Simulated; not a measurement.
System: MgTe.

The calculation's input:

```
crystal:
  lattice:
    - [0.0, 3.3445158168, 3.3445158168]
    - [3.3445158168, 0.0, 3.3445158168]
    - [3.3445158168, 3.3445158168, 0.0]
  atoms:
    - { symbol: Mg, position: [0.0, 0.0, 0.0] }
    - { symbol: Te, position: [0.25, 0.25, 0.25] }
basis:
  ecutwfc: 420
kpoints:
  mp_grid: { grid: [8, 8, 8] }
hamiltonian:
  xc: pbe
scf:
  occupations: { method: gaussian, width: 0.02 }
output:
  forces: true
  stress: true
  eigenvalues: true
  write_density: true
  write_potential: true
  elf: true
  volumetric_format: npy
relax:
  adjacent_minimum: "off"
  f_tol: 0.005
  max_steps: 80
  cell: { stress_tol: 0.05 }
```

Command:

```sh
dft run input.yaml --threads 2 --pin off --max-ram 5120MiB --backend cpu --events-out ev --progress --plain --runs-dir out
```

Below, planes, directions and counts refer to the conventional cell (a = 6.51 Å, b = 6.51 Å, c = 6.51 Å, α = 90.00°, β = 90.00°, γ = 90.00°).

The fields are those of the relaxed geometry.

Space group F-43m.

Computed with DFT PBE, scalar-relativistic, plane waves, PAW.

> What can the converged valence pseudo-density and electron localisation function tell about the bonding?

Mg–Te (2.82 Å): the density is about 0.3 e/Å³ at the midpoint; the ELF peaks at about 0.85 in the valence shell of Te, 1.4 Å from its nucleus, and is about 0.85 at the midpoint.

> Does the calculation make it a metal, or give it a gap?

It is gapped, with a Kohn–Sham gap of 2.3 eV on the k-point mesh (the band edges may lie off the mesh, which would make the gap smaller).

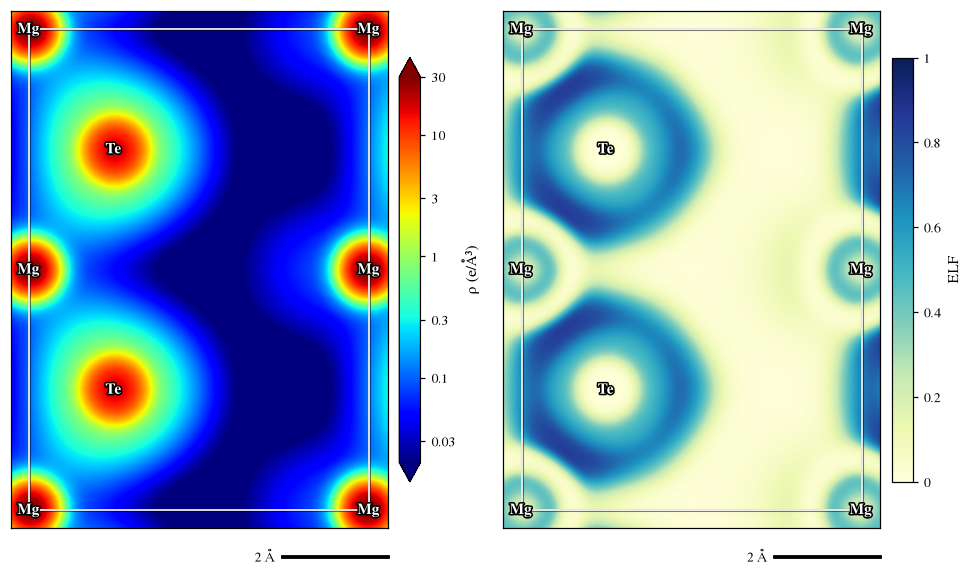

Computed valence pseudo-density and electron localisation function on the (101) plane of the conventional cell, in this order. 

The PBE cell relaxation behind this (2 atoms in its input) took 7.5 s on 2 threads of Arm Neoverse V2, with a peak memory of 0.36 GiB. The host was shared, so the time is rough. The program was a development build.
